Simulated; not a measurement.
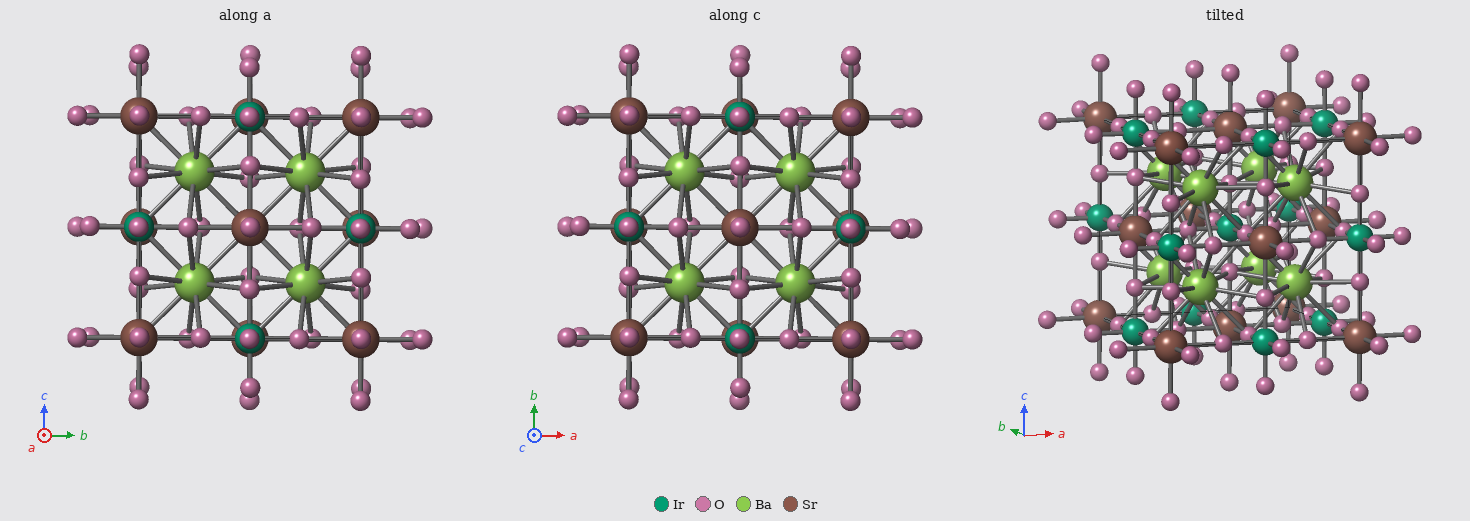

Drawn in the ball-and-stick manner and seen along the a axis, along the c axis and slightly off an axis. The parallelepiped is the drawn cell (a repeat of the simulation cell). Some atoms of the next cells are drawn as well.

The lattice constants are a = 8.61 Å, b = 8.61 Å, c = 8.61 Å, α = 90.41°, β = 90.41°, γ = 90.41°.

Connected in the drawing: Ba–O up to 3.65 Å, Ir–O up to 2.41 Å, O–Sr up to 3.01 Å (cut-off distances).

The composition is Ba₂SrIrO₆.

> Which atoms are bonded to Ba?

Each Ba has twelve O at about 3.0 Å.

> What is the coordination of O?

Four Ba, one Ir and one Sr in a distorted octahedral arrangement (about 3.1 Å to Ba, 1.9 Å to Ir, 2.4 Å to Sr).

> What extended units do the bonds make?

With all bonds counted the structure is a three-dimensional framework. Leaving out the bonds to Ba and Sr, what remains is separate IrO6 groups.

> From which higher-symmetry structure does this one deviate slightly?

Strictly the space group is R-3m (No. 166, within 0.01 Å). It is a distorted form of a face-centred cubic structure, space group Fm-3m (No. 225) within 0.25 Å: double perovskite (elpasolite, K₂NaAlF₆ type).

Shown is a measured structure from the Crystallography Open Database, scaled to 102.0 % of the listed volume, as it stood before any relaxation. A calculation with the program used it as input.

At this level of theory the cell isn't at rest (force components up to 0.6 eV/Å), so its distances can differ from those at equilibrium, the more so the softer the solid.

Cost: the run behind this (10 atoms in its input) took 2 min of wall time on one thread (processor not recorded). The program was a development build.
